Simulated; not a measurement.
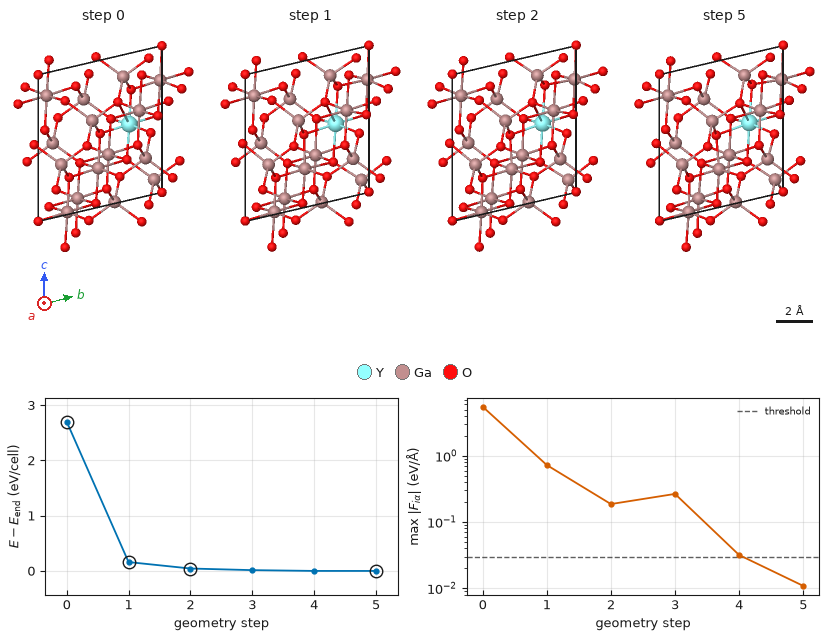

Frames of a relaxation of a defect cell of composition YGa₁₅O₂₄, marked on the history of the run. A ball-and-stick model of the cell of the calculation (origin shifted), seen along the a axis.

Method: DFT PBEsol, scalar-relativistic, plane waves, PAW. Settings: plane-wave cutoff 420 eV; k-point mesh 2 × 2 × 2; occupations gaussian; smearing width 0.02 eV; mesh shifted by (0.5, 0.5, 0.5); no spin polarisation; atoms relaxed in a fixed cell; force threshold 0.03 eV/Å; at most 40 steps.

Q: Describe the path.

A: The energy falls by 2.702 eV per cell of the calculation in 5 geometry steps. The largest force component goes from 5.5 to 0.011 eV/Å. The largest moves, 0.29 Å, are those of O atoms. By element the largest moves are O 0.29 Å, Y 0.16 Å, Ga 0.13 Å. The cell doesn't change. Near-neighbour distances that change, for instance: O–Y 3.409 → 3.069 Å, O–Y 2.017 → 2.262 Å, O–Y 2.076 → 2.290 Å, O–Y 1.947 → 2.145 Å. Bond angles that change, for instance: Y–O–Ga 121.6° → 109.2°, O–Y–O 169.7° → 161.0°, O–Ga–O 80.9° → 88.9°. The run took 2.1 min on 8 threads of Arm Neoverse N1, with other jobs on the host, peak memory 2 GiB. From step 0 to 1: O atoms move most (0.20 Å), energy −2.542 eV per cell of the calculation. From step 1 to 2: an O atom moves most (0.06 Å), energy −0.117 eV per cell of the calculation. From step 2 to 5: an O atom moves most (0.10 Å), energy −44.0 meV per cell of the calculation.

```
step  E − E(0), meV/atom  largest force component, eV/Å
   0                0.00                         5.5282
   1              -63.54                         0.7263
   2              -66.46                         0.1868
   3              -67.19                         0.2660
   4              -67.55                         0.0317
   5              -67.56                         0.0108
```

Limits of the set-up: the periodic images lie only 7.5 Å apart, so the values are limited by the cell's size.
